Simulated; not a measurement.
**Run report: BN, phonon calculation**

- system: BN (Fmm2, 2 atoms in the cell)
- method: DFT PBEsol, scalar-relativistic, plane waves, PAW, no spin polarisation

The structure derives from a Materials Project entry. It belongs to a series of runs on one base structure; here: zone-centre phonons at 8 GPa. Figures and captions count atoms from 1; the log counts them from 0 in places.

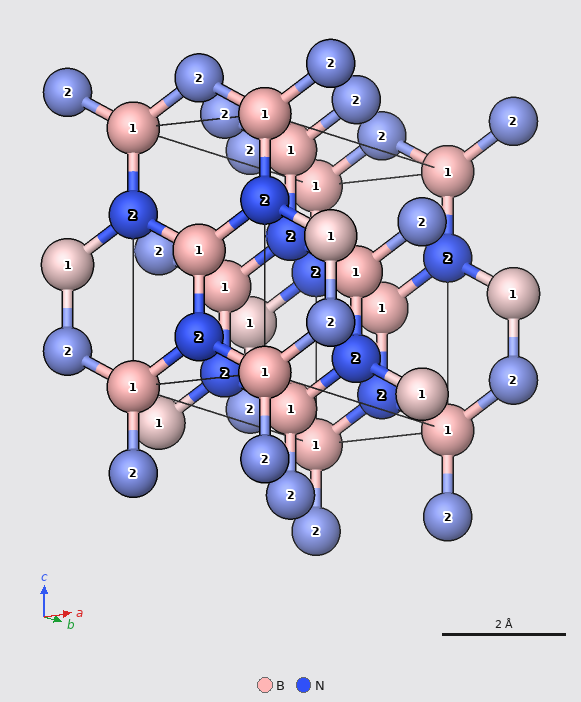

*The structure as given in the input (ball-and-stick view of the cell 4 times as large as that of the calculation, set on its symmetry axes, seen at an oblique angle; neighbours outside the cell are drawn fainter; atoms are numbered from 1 in the order of the input).*

## Key numbers

| quantity | value |
| --- | --- |
| outcome | converged |
| space group (tolerance 0.01 Å) | Fmm2 (42) |
| electrons treated | 8 |
| free energy | −533.7200 eV |
| Fermi energy | 6.678 eV |
| gap on the k-point mesh | 2.62 eV |
| ε∞ (xx, yy, zz) | 5.25, 3.27, 5.32 |
| Born charges (mean of the diagonal) | B1 (2.10 e); N2 (−2.10 e) |
| hardware | 1 thread of Intel Xeon @ 2.50GHz (Skylake/Cascade Lake), 189 GiB of memory available, shared host |
| wall time | 6.2 min |
| peak memory | 1 GiB |

## Input file
```yaml
crystal:
  lattice:
    - [0.0, 2.9389043828, 2.1502659109]
    - [1.2467098159, 0.0, 2.1502659109]
    - [1.2467098159, 2.9389043828, 0.0]
  atoms:
    - { symbol: B, position: [0.0002899017, 0.0002899017, 0.9997100983] }
    - { symbol: "N", position: [0.6664100883, 0.6664100883, 0.3335899117] }
basis:
  ecutwfc: 420
kpoints:
  mp_grid: { grid: [12, 12, 12] }
hamiltonian:
  xc: pbesol
scf:
  occupations: { method: fixed }
output:
  eigenvalues: true
phonons:
  method: dfpt
  dielectric: true
  rigid_motions: translations
  eigenvectors: true
```

Command:
```bash
dft run input.yaml --threads 1 --pin off --max-ram 3072MiB --backend cpu --events-out ev --progress --plain --runs-dir out
```

## What the program printed
```
Engine: dft, x86_64-unknown-linux-gnu
Pseudopotentials: kind: paw
Pseudopotential: B, paw, valence charge 3, recommended cutoff 420 eV (normal), B.paw
Pseudopotential: N, paw, valence charge 5, recommended cutoff 420 eV (normal), N.paw
Functional definition: PBEsol
  exchange = pbesol_x
  correlation = pbesol_c
Crystal: 2 atoms, lattice volume = 15.757 Å³
Basis set: ecut = 420 eV, 303 PW (Γ), exchange–correlation on 60×60×60 points (8 copies of the dense FFT grid, shifted against one another)
Bands: 8, of which v1, the nominal top of the filled ones, is band 4 counted from 1 (3 counted from 0)
Symmetry: 4 space group operations
k-points: 868 of 1728 (irreducible under 1 space group operation, time reversal used)
Non-local potential: B, projectors of the file, l = 0: 2, l = 1: 2, l = 2: 1
Non-local potential: N, projectors of the file, l = 0: 2, l = 1: 2, l = 2: 1
PAW form: soft (Blöchl's): semilocal exchange-correlation on the pseudo side does not see the compensation charge
PAW frozen core: B, regenerated for the run's functional, and the local potential with it (the file was generated under x = pbe(κ = 0.804, μ = 0.2195149727645171), c = pbe(β = 0.06672455060314922))
PAW frozen core: N, regenerated for the run's functional, and the local potential with it (the file was generated under x = pbe(κ = 0.804, μ = 0.2195149727645171), c = pbe(β = 0.06672455060314922))
PAW one-centre angular grid: B, 110 points (default); XC on 64 Gauss nodes
PAW one-centre angular grid: N, 110 points (default); XC on 64 Gauss nodes
Initial density: superposition of atomic densities (neutral atoms: chi_scale 0, normalization atom), corrected by the library's trained network
Initial wavefunctions: pseudopotential atomic-orbital guess
Functional: x = pbesol(κ = 0.804, μ = 0.12345679012345678), c = pbesol(β = 0.046)
SCF iter   1: F=—  HF=-533.722266 eV  |F-HF|=—  |Δ(HF+E_count)|=         —  Δρ=8.85e-3  dr2=1.04e-2  ethr=1.77e-3  ⟨swp⟩=4.0  Hψ=38680  notcnv=0  defer=1611
preconditioner: auto → none  [insulator: Δε(μ)=2.525 eV  Ē_g=19.092 eV  n_scr=2 (ndim 8)  ℏωp=26.5 eV  f_vac=0.000  ε∞_Penn≈2.9]
SCF iter   2: F=—  HF=-533.720163 eV  |F-HF|=—  |Δ(HF+E_count)|=   2.10e-3  Δρ=2.90e-3  dr2=9.13e-4  ethr=1.29e-4  ⟨swp⟩=2.8  Hψ=17594  notcnv=0  defer=1735
SCF iter   3: F=—  HF=-533.719989 eV  |F-HF|=—  |Δ(HF+E_count)|=   1.74e-4  Δρ=9.45e-4  dr2=7.89e-5  ethr=1.14e-5  ⟨swp⟩=2.4  Hψ=11563  notcnv=0  defer=1736
SCF iter   4: F=—  HF=-533.720040 eV  |F-HF|=—  |Δ(HF+E_count)|=   5.10e-5  Δρ=1.38e-4  dr2=1.30e-6  ethr=9.86e-7  ⟨swp⟩=2.8  Hψ=11330  notcnv=0  defer=1589
SCF iter   5: F=—  HF=-533.720042 eV  |F-HF|=—  |Δ(HF+E_count)|=   2.45e-6  Δρ=1.76e-5  dr2=1.56e-8  ethr=1.62e-8  ⟨swp⟩=2.9  Hψ=10345  notcnv=0
SCF iter   6: F=-533.720042 eV  HF=-533.720042 eV  |F-HF|=1.20e-10  |Δ(HF+E_count)|=   4.46e-8  Δρ=8.44e-7  dr2=5.03e-11  ethr=1.25e-12  ⟨swp⟩=6.6  Hψ=45783  notcnv=0
SCF 1 converged in 6 iterations: F = -533.720042 eV  dr2 = 5.03e-11
  greatest PAW one-centre occupation: 0.798 electrons in one spin orbital (limit 2), on the N atom at site 1 (counted from 0), in its partial waves of l = 0
NSCF: frozen V_eff on 2 k-points
DFPT response loops at Γ: preconditioner auto → none (the input reference at scf.mixing.eps_inf says where Resta's filter doesn't serve); β = 0.50; Broyden in place of MSR1
── the response to a field inside a basis, on 12×12×12 k-points: an SCF that follows is theirs, and a resumed run solves both again ──
Bands: 5, of which v1, the nominal top of the filled ones, is band 4 counted from 1 (3 counted from 0)
k-points: 864 of 1728 (irreducible under 1 space group operation, time reversal used)
Initial density: handed on by an earlier stage of this run
Initial wavefunctions: pseudopotential atomic-orbital guess (no wavefunctions were taken with the density)
Eigensolver: Dense (864 Hₖ)
SCF iter   1: F=—  HF=-533.723662 eV  |F-HF|=—  |Δ(HF+E_count)|=         —  Δρ=5.31e-4  dr2=5.87e-6  ethr=1.00e-1
preconditioner: auto → none  [insulator: Δε(μ)=2.707 eV  Ē_g=13.980 eV  n_scr=2 (ndim 8)  ℏωp=26.5 eV  f_vac=0.000  ε∞_Penn≈4.6]
SCF iter   2: F=—  HF=-533.723667 eV  |F-HF|=—  |Δ(HF+E_count)|=   5.04e-6  Δρ=2.56e-4  dr2=1.48e-6  ethr=7.33e-8
SCF iter   3: F=—  HF=-533.723669 eV  |F-HF|=—  |Δ(HF+E_count)|=   2.08e-6  Δρ=8.11e-5  dr2=4.82e-7  ethr=1.85e-8
SCF iter   4: F=-533.723669 eV  HF=-533.723669 eV  |F-HF|=1.20e-9  |Δ(HF+E_count)|=   4.30e-8  Δρ=7.74e-6  dr2=2.75e-9  ethr=6.02e-9
SCF 1 converged in 4 iterations: F = -533.723669 eV  dr2 = 2.75e-9
DFPT response loops at Γ: mixed as the last ones told, above
SCF converged after 6 iterations
Free energy (F): -533.720042 eV
Harris-Foulkes:  -533.720042 eV  (|F-HF|=1.20e-10)
Internal energy: -533.720042 eV  (E = F + TS)
E sigma→0 (E₀):  -533.720042 eV
Fermi energy:    6.677740 eV
--- Per-component energies (eV) ---
  E_band       = -8.030480
  E_kinetic    = 184.191683
  E_local      = -289.970694  (includes V_loc(G=0)·N_el)
  E_nonlocal   = 58.258475
  E_hartree    = 88.451170
  E_xc         = -91.680112
  E_vxc        = -114.288712  (∫ρ·V_xc dr)
  E_paw        = -199.061613  (= ΣΔE_a)
  E_vpaw       = -23.123692  (= ΣTr[D̂ρ^β])
  E_aug_tail   = 0.000097  (compensation charges beyond the density's cutoff)
  E_ewald      = -283.951858
  E_core_change = 0.042810  (= ΣΔE_core)
  E_smearing   = -0.000000  (= −TS)
  E_closure    = 0.000000  (closes the sum)
  Σ components = -533.720042   (vs F -533.720042, Δ=0.00e0)
--- Band table (eV; the first three rows and the last of 868) ---
  k-point 0: bands = ["-11.9259", "2.8265", "4.9135", "4.9281", "12.1768", "17.8353", "18.0902", "19.6949"]
  k-point 1: bands = ["-11.7746", "2.8978", "4.3605", "4.6518", "12.5448", "17.9200", "18.5247", "19.1171"]
  k-point 2: bands = ["-11.3297", "2.8583", "3.2158", "4.0058", "13.4453", "17.6265", "17.8304", "20.1487"]
  k-point 867: bands = ["-8.4116", "-2.8461", "2.0509", "5.2070", "10.7294", "16.3398", "20.5619", "24.1929"]
--- Phonons (Γ-DFPT): 6 representative perturbations + reference, on 868 of 1728 k-points (Σ response iterations 18) ---
  k mesh reduced under 1 symmetry operation, with k and −k counted as one. Each operation leaves every solved perturbation unchanged. A smaller set is not considered because the run solves the response to a homogeneous field
  ASR residual: 2.129e-4 → 0.000e0 eV/Å²; symmetrization residual: 6.559e-7 eV/Å²
  ASR residual per site (eV/Å²): 2.13e-4 1.47e-4
  Γ frequencies (cm⁻¹): 0.00 0.00 0.00 712.42 1397.38 1398.26
  ε∞ (high-frequency dielectric tensor):
        5.252893     0.000000     0.000000
        0.000000     3.271423     0.000000
        0.000000     0.000000     5.314957
  ε⁰ (static dielectric tensor: ions relaxed, cell fixed):
        7.150649     0.000000     0.000000
        0.000000     4.151823     0.000000
        0.000000     0.000000     7.198545
  ε⁰ − ε∞ (ionic part):
        1.897756     0.000000     0.000000
        0.000000     0.880399     0.000000
        0.000000     0.000000     1.883588
  softest optical mode at Γ: 712.42 cm⁻¹; the repairs (sum rule, projections) moved no ω² at Γ by more than (2.34 cm⁻¹)²
  Born effective charges Z* (e; rows j = field, columns β = displacement):
    site 0:
         2.69243    0.00000    0.00000
         0.00000    0.93436    0.00000
         0.00000    0.00000    2.68068
    site 1:
        -2.69243    0.00000    0.00000
         0.00000   -0.93436    0.00000
         0.00000    0.00000   -2.68068
  Z* charge neutrality: 1.349e-3 e pre-enforcement
  solved inside a basis spanned on kpoints, on 12×12×12 k-points, its susceptibility summed on 18×18×18: ε∞ is read to err by 1.5e-2, Z* by 1.0e-2 e (field_mesh: kpoints solves on kpoints); Z* is corrected for what the basis lacks
  optical modes at Γ without the LO–TO term, one row a degenerate level:
      ω (cm⁻¹)  modes    IR ((D/Å)²/amu)
        712.42      1             3.3012
       1397.38      1            27.1725
       1398.26      1            27.4112
  optical modes at Γ + LO–TO along q̂ = [1.0000, 0.0000, 0.0000]:
      ω (cm⁻¹)  modes    IR ((D/Å)²/amu)
        712.42      1             3.3012
       1397.38      1            27.1725
       1631.40      1            27.4112
  optical modes at Γ + LO–TO along q̂ = [0.0000, 1.0000, 0.0000]:
      ω (cm⁻¹)  modes    IR ((D/Å)²/amu)
        802.58      1             3.3012
       1397.38      1            27.1725
       1398.26      1            27.4112
  optical modes at Γ + LO–TO along q̂ = [0.0000, 0.0000, 1.0000]:
      ω (cm⁻¹)  modes    IR ((D/Å)²/amu)
        712.42      1             3.3012
       1398.26      1            27.4112
       1626.25      1            27.1725
```

## File optical_modes.tsv
```
# format = dft-optical-modes/1
# cell_volume_ang3 = 1.5756980625024973e1
# eps_inf = 5.252892918851241e0 0e0 0e0 0e0 3.271423385841689e0 0e0 0e0 0e0 5.3149571006859135e0
# One row of degenerate optical modes each, rigid motions of the cell and of its bodies left out; wavenumber_inv_cm is that of the modes' mean omega^2, negative where that is. nan stands for what is not given.
# A row whose q is 0 0 0 is without the LO-TO term; the others hold that term of the approach to the zone centre along q, a Cartesian unit vector.
# oscillator_strength: the sum of Re conj(p) p^T over the row's modes, p that of Z* e/sqrt(mass) over the atoms, about the cell's centre of mass, e the mode's unit eigenvector; ir_intensity: its trace, 23.0708 in its unit to 1 in that of the other. The rows at q 0 0 0 hold the undamped dielectric function at nu cm^-1, of a cell of V A^3: eps_inf + (4.92064e7/V) sum oscillator_strength/(nu_row |nu_row| - nu^2). That is of the vibrations: a cell of net charge Q e and mass M amu holds -(4.92064e7/V) Q^2/(M nu^2) besides, of its free fall, and where the turns of a body are left out the sum lacks their strength.
# q_x	q_y	q_z	wavenumber_inv_cm	degeneracy	ir_intensity[(D/angstrom)^2/amu]	oscillator_strength_xx[e^2/amu]	oscillator_strength_xy[e^2/amu]	oscillator_strength_xz[e^2/amu]	oscillator_strength_yy[e^2/amu]	oscillator_strength_yz[e^2/amu]	oscillator_strength_zz[e^2/amu]
0e0	0e0	0e0	7.124209308401288e2	1	3.3011587222853174e0	0e0	0e0	0e0	1.4308832924718026e-1	0e0	0e0
0e0	0e0	0e0	1.3973829113274828e3	1	2.7172531595872954e1	0e0	0e0	0e0	0e0	0e0	1.177790126000986e0
0e0	0e0	0e0	1.3982587238477224e3	1	2.741124545640501e1	1.1881371496812136e0	0e0	0e0	0e0	0e0	0e0
1e0	0e0	0e0	7.124209308401288e2	1	3.3011587222853174e0	0e0	0e0	0e0	1.4308832924718026e-1	0e0	0e0
1e0	0e0	0e0	1.3973829113274828e3	1	2.7172531595872954e1	0e0	0e0	0e0	0e0	0e0	1.177790126000986e0
1e0	0e0	0e0	1.6314019762390224e3	1	2.741124545640501e1	1.1881371496812136e0	0e0	0e0	0e0	0e0	0e0
0e0	1e0	0e0	8.025788158442831e2	1	3.3011587222853174e0	0e0	0e0	0e0	1.4308832924718026e-1	0e0	0e0
0e0	1e0	0e0	1.3973829113274828e3	1	2.7172531595872954e1	0e0	0e0	0e0	0e0	0e0	1.177790126000986e0
0e0	1e0	0e0	1.3982587238477224e3	1	2.741124545640501e1	1.1881371496812136e0	0e0	0e0	0e0	0e0	0e0
0e0	0e0	1e0	7.124209308401288e2	1	3.3011587222853174e0	0e0	0e0	0e0	1.4308832924718026e-1	0e0	0e0
0e0	0e0	1e0	1.3982587238477224e3	1	2.741124545640501e1	1.1881371496812136e0	0e0	0e0	0e0	0e0	0e0
0e0	0e0	1e0	1.626252230602594e3	1	2.7172531595872954e1	0e0	0e0	0e0	0e0	0e0	1.177790126000986e0
```

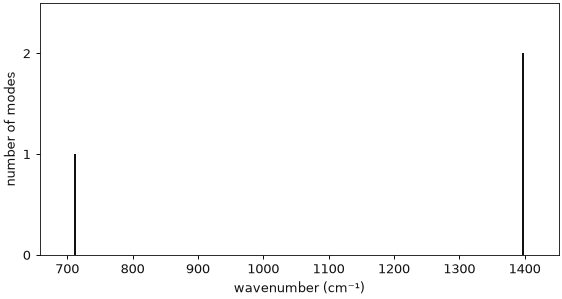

*Optical phonons at the zone centre (no LO–TO term); neighbouring modes closer than 3 cm⁻¹ are counted in one stick.*

3 modes from 712 to 1398 cm⁻¹, none imaginary.
